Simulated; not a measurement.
**Phonon calculation, with input and output: BN**

System: BN (F-43m, 2 atoms in the cell).
Method: DFT PBE, scalar-relativistic, plane waves, PAW, no spin polarisation.

The structure derives from a Materials Project entry. It belongs to a series of runs on one base structure; here: zone-centre phonons at 16 GPa.

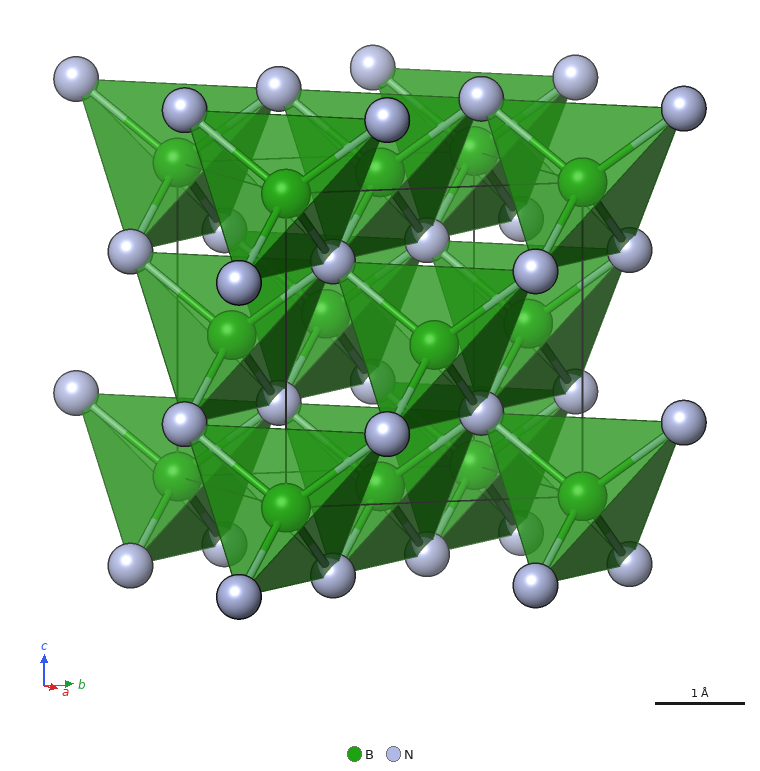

*The structure as given in the input (polyhedral view of the cell 4 times as large as that of the calculation, set on its symmetry axes, seen slightly off an axis; polyhedra are completed across the faces of the cell).*

**Key numbers**

| quantity | value |
| --- | --- |
| outcome | converged |
| space group (tolerance 0.01 Å) | F-43m (216) |
| electrons treated | 8 |
| free energy | −542.2532 eV |
| Fermi energy | 11.704 eV |
| gap on the k-point mesh | 4.50 eV |
| ε∞ (xx, yy, zz) | 4.57, 4.57, 4.57 |
| Born charges (mean of the diagonal) | B1 (1.90 e); N2 (−1.90 e) |
| hardware | 1 thread of Arm Neoverse V1, 24 GiB of memory available, shared host |
| wall time | 12 s |
| peak memory | 0.36 GiB |

**The input**
```yaml
crystal:
  lattice:
    - [0.0, 1.7883335366, 1.7883335366]
    - [1.7883335366, 0.0, 1.7883335366]
    - [1.7883335366, 1.7883335366, 0.0]
  atoms:
    - { symbol: B, position: [0.0, 0.0, 0.0] }
    - { symbol: "N", position: [0.75, 0.75, 0.75] }
basis:
  ecutwfc: 420
kpoints:
  mp_grid: { grid: [12, 12, 12] }
hamiltonian:
  xc: pbe
scf:
  occupations: { method: fixed }
output:
  eigenvalues: true
phonons:
  method: dfpt
  dielectric: true
  rigid_motions: translations
  eigenvectors: true
```

Launched with:
```bash
dft run input.yaml --threads 1 --pin off --max-ram 3072MiB --backend cpu --events-out ev --progress --plain --runs-dir out
```

**Output**
```
Engine: dft, aarch64-unknown-linux-gnu
Pseudopotentials: kind: paw
Pseudopotential: B, paw, valence charge 3, recommended cutoff 420 eV (normal), B.paw
Pseudopotential: N, paw, valence charge 5, recommended cutoff 420 eV (normal), N.paw
Functional definition: PBE
  parameter kappa = 0.804
  parameter beta = 0.06672455060314922
  exchange = pbe_x(kappa = kappa, mu = beta*pi^2/3)
  correlation = pbe_c(beta = beta)
Crystal: 2 atoms, lattice volume = 11.439 Å³
Basis set: ecut = 420 eV, 229 PW (Γ), exchange–correlation on 36×36×36 points (8 copies of the dense FFT grid, shifted against one another)
Bands: 8, of which v1, the nominal top of the filled ones, is band 4 counted from 1 (3 counted from 0)
Symmetry: 24 space group operations
k-points: 280 of 1728 (irreducible under 4 space group operations, time reversal used)
Non-local potential: B, projectors of the file, l = 0: 2, l = 1: 2, l = 2: 1
Non-local potential: N, projectors of the file, l = 0: 2, l = 1: 2, l = 2: 1
PAW form: soft (Blöchl's): semilocal exchange-correlation on the pseudo side does not see the compensation charge
PAW one-centre angular grid: B, 110 points (default); XC on 64 Gauss nodes
PAW one-centre angular grid: N, 110 points (default); XC on 64 Gauss nodes
Initial density: superposition of atomic densities (neutral atoms: chi_scale 0, normalization atom), corrected by the library's trained network
Initial wavefunctions: pseudopotential atomic-orbital guess
Functional: x = pbe(κ = 0.804, μ = 0.2195149727645171), c = pbe(β = 0.06672455060314922)
SCF iter   1: F=—  HF=-542.252881 eV  |F-HF|=—  |Δ(HF+E_count)|=         —  Δρ=1.58e-3  dr2=8.29e-5  ethr=1.77e-3  ⟨swp⟩=3.9  Hψ=12730  notcnv=0  defer=448
preconditioner: auto → none  [insulator: Δε(μ)=4.497 eV  Ē_g=20.473 eV  n_scr=0 (ndim 8)  ℏωp=31.1 eV  f_vac=0.000  ε∞_Penn≈3.3]
SCF iter   2: F=—  HF=-542.253106 eV  |F-HF|=—  |Δ(HF+E_count)|=   2.25e-4  Δρ=8.37e-4  dr2=2.31e-5  ethr=1.04e-6  ⟨swp⟩=2.0  Hψ=6117  notcnv=0  defer=500
SCF iter   3: F=—  HF=-542.253197 eV  |F-HF|=—  |Δ(HF+E_count)|=   9.11e-5  Δρ=2.14e-4  dr2=3.76e-6  ethr=2.89e-7  ⟨swp⟩=2.0  Hψ=3828  notcnv=0  defer=435
SCF iter   4: F=—  HF=-542.253197 eV  |F-HF|=—  |Δ(HF+E_count)|=   5.94e-7  Δρ=3.23e-5  dr2=2.74e-8  ethr=4.70e-8  ⟨swp⟩=2.4  Hψ=3351  notcnv=0
SCF iter   5: F=—  HF=-542.253196 eV  |F-HF|=—  |Δ(HF+E_count)|=   2.95e-7  Δρ=1.40e-5  dr2=5.05e-9  ethr=3.42e-10  ⟨swp⟩=1.9  Hψ=2764  notcnv=0
SCF iter   6: F=-542.253196 eV  HF=-542.253196 eV  |F-HF|=2.96e-12  |Δ(HF+E_count)|=   1.04e-8  Δρ=7.37e-7  dr2=2.07e-11  ethr=1.25e-12  ⟨swp⟩=5.3  Hψ=13103  notcnv=0
SCF 1 converged in 6 iterations: F = -542.253196 eV  dr2 = 2.07e-11
  greatest PAW one-centre occupation: 0.790 electrons in one spin orbital (limit 2), on the N atom at site 1 (counted from 0), in its partial waves of l = 0
NSCF: frozen V_eff on 1 k-points
DFPT response loops at Γ: preconditioner auto → none (the input reference at scf.mixing.eps_inf says where Resta's filter doesn't serve); β = 0.50; Broyden in place of MSR1
SCF converged after 6 iterations
Free energy (F): -542.253196 eV
Harris-Foulkes:  -542.253196 eV  (|F-HF|=2.96e-12)
Internal energy: -542.253196 eV  (E = F + TS)
E sigma→0 (E₀):  -542.253196 eV
Fermi energy:    11.703972 eV
--- Per-component energies (eV) ---
  E_band       = 29.312289
  E_kinetic    = 187.543471
  E_local      = -172.155916  (includes V_loc(G=0)·N_el)
  E_nonlocal   = 56.866862
  E_hartree    = 48.283322
  E_xc         = -93.920012
  E_vxc        = -116.851728  (∫ρ·V_xc dr)
  E_paw        = -206.645389  (= ΣΔE_a)
  E_vpaw       = -22.657153  (= ΣTr[D̂ρ^β])
  E_aug_tail   = 0.000103  (compensation charges beyond the density's cutoff)
  E_ewald      = -362.225637
  E_smearing   = -0.000000  (= −TS)
  E_closure    = 0.000000  (closes the sum)
  Σ components = -542.253196   (vs F -542.253196, Δ=0.00e0)
--- Band table (eV; the first three rows and the last of 280) ---
  k-point 0: bands = ["-8.8980", "11.7040", "11.7040", "11.7040", "20.6862", "20.6862", "20.6862", "22.5467"]
  k-point 1: bands = ["-8.7245", "10.7712", "11.5152", "11.5152", "20.9363", "20.9695", "20.9695", "23.0893"]
  k-point 2: bands = ["-8.2102", "8.6235", "11.0607", "11.0607", "21.3217", "21.6259", "21.6259", "24.3860"]
  k-point 279: bands = ["-2.7797", "3.9756", "4.4939", "4.9714", "21.4447", "25.3854", "26.4087", "26.8624"]
--- Phonons (Γ-DFPT): 2 representative perturbations + reference, on 280 of 1728 k-points (Σ response iterations 6) ---
  k mesh reduced under 4 symmetry operations, with k and −k counted as one. Each operation leaves every solved perturbation unchanged. A smaller set is not considered because the run solves the response to a homogeneous field
  ASR residual: 2.284e-4 → 0.000e0 eV/Å²; symmetrization residual: 8.588e-7 eV/Å²
  ASR residual per site (eV/Å²): 2.49e-6 2.28e-4
  Γ frequencies (cm⁻¹): 0.00 0.00 0.00 1078.35 1078.35 1078.35
  ε∞ (high-frequency dielectric tensor):
        4.574681     0.000000     0.000000
       -0.000000     4.574681     0.000000
        0.000000     0.000000     4.574681
  ε⁰ (static dielectric tensor: ions relaxed, cell fixed):
        6.752972     0.000000     0.000000
        0.000000     6.752972    -0.000000
        0.000000    -0.000000     6.752972
  ε⁰ − ε∞ (ionic part):
        2.178290     0.000000     0.000000
        0.000000     2.178290    -0.000000
        0.000000    -0.000000     2.178290
  softest optical mode at Γ: 1078.35 cm⁻¹; the repairs (sum rule, projections) moved no ω² at Γ by more than (2.14 cm⁻¹)²
  Born effective charges Z* (e; rows j = field, columns β = displacement):
    site 0:
         1.89542   -0.00000    0.00000
         0.00000    1.89542   -0.00000
         0.00000   -0.00000    1.89542
    site 1:
        -1.89542    0.00000   -0.00000
        -0.00000   -1.89542    0.00000
        -0.00000    0.00000   -1.89542
  Z* charge neutrality: 9.284e-6 e pre-enforcement
  k-mesh period / interband length: 30.3 Å / 1.28 Å = 23.65 at k = (0.0000, -0.5000, -0.5000), direct gap 9.571 eV — 14 or more, which is no proof of convergence
  optical modes at Γ without the LO–TO term, one row a degenerate level:
      ω (cm⁻¹)  modes    IR ((D/Å)²/amu)
       1078.35      3            40.7542
  optical modes at Γ + LO–TO along q̂ = [1.0000, 0.0000, 0.0000]:
      ω (cm⁻¹)  modes    IR ((D/Å)²/amu)
       1078.35      2            27.1695
       1310.17      1            13.5847
  optical modes at Γ + LO–TO along q̂ = [0.0000, 1.0000, 0.0000]:
      ω (cm⁻¹)  modes    IR ((D/Å)²/amu)
       1078.35      2            27.1695
       1310.17      1            13.5847
  optical modes at Γ + LO–TO along q̂ = [0.0000, 0.0000, 1.0000]:
      ω (cm⁻¹)  modes    IR ((D/Å)²/amu)
       1078.35      2            27.1695
       1310.17      1            13.5847
```

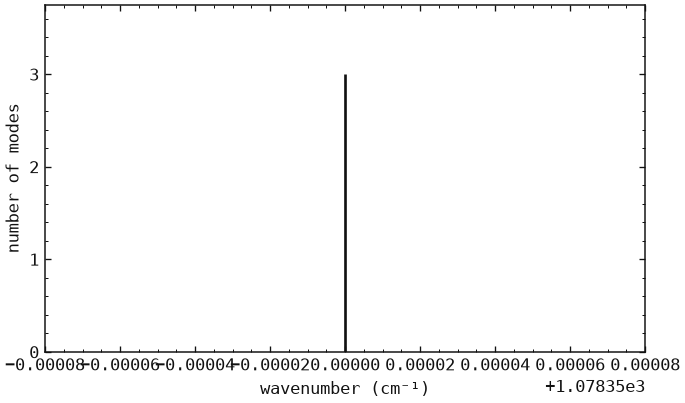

*Optical phonons at the zone centre (no LO–TO term); neighbouring modes closer than 3 cm⁻¹ are counted in one stick.*

3 modes from 1078 to 1078 cm⁻¹, none imaginary.

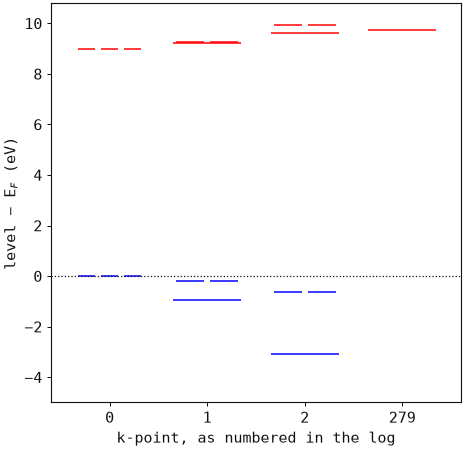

*Kohn–Sham levels near the Fermi level (dotted) at the few k-points that the log prints; levels within 0.02 eV of each other stand side by side.*

Among these points the highest filled and lowest empty levels are 8.98 eV apart; the gap on the full mesh, 4.50 eV, has an edge at a point that isn't printed.
